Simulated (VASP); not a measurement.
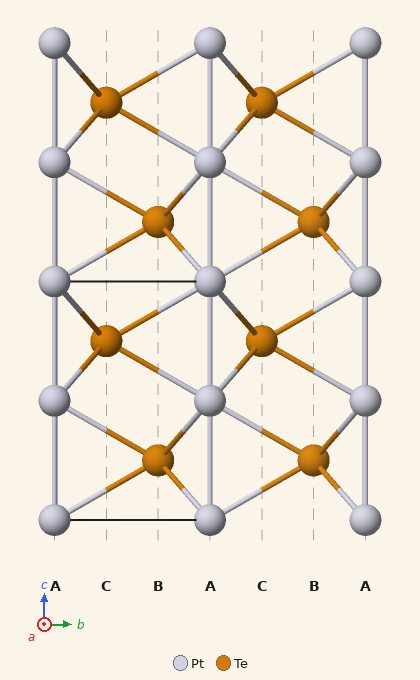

The picture looks along a close-packed row of the hexagonal mesh; c points upwards. The dashed lines mark the three columns A (0, 0), B (1/3, 2/3) and C (2/3, 1/3). The sequence starts with the first layer at or above the cell's origin.

The compound is TePt, taken as a cell listed in the Materials Project, as set up for an electronic-structure calculation.

List the layers of one repeat.

Answer. Pt(A) – Te(B) – Pt(A) – Te(C) (four layers in 5.66 Å).

How are the Te layers alone stacked?

Answer. Te layers alone: BC, the hexagonal close-packed type.

Which positions between or in the Te layers do the other atoms fill?

Answer. Pt: two octahedral sites in each hexagonal cell.

Run time: the PBEsol single point behind this (4 atoms in its input) took 42 s (wall time) on one MPI rank of Intel Xeon Platinum 8488C (Sapphire Rapids). Launch command: `mpirun -np 1 vasp_std > vasp.out`. The host was shared with other jobs.
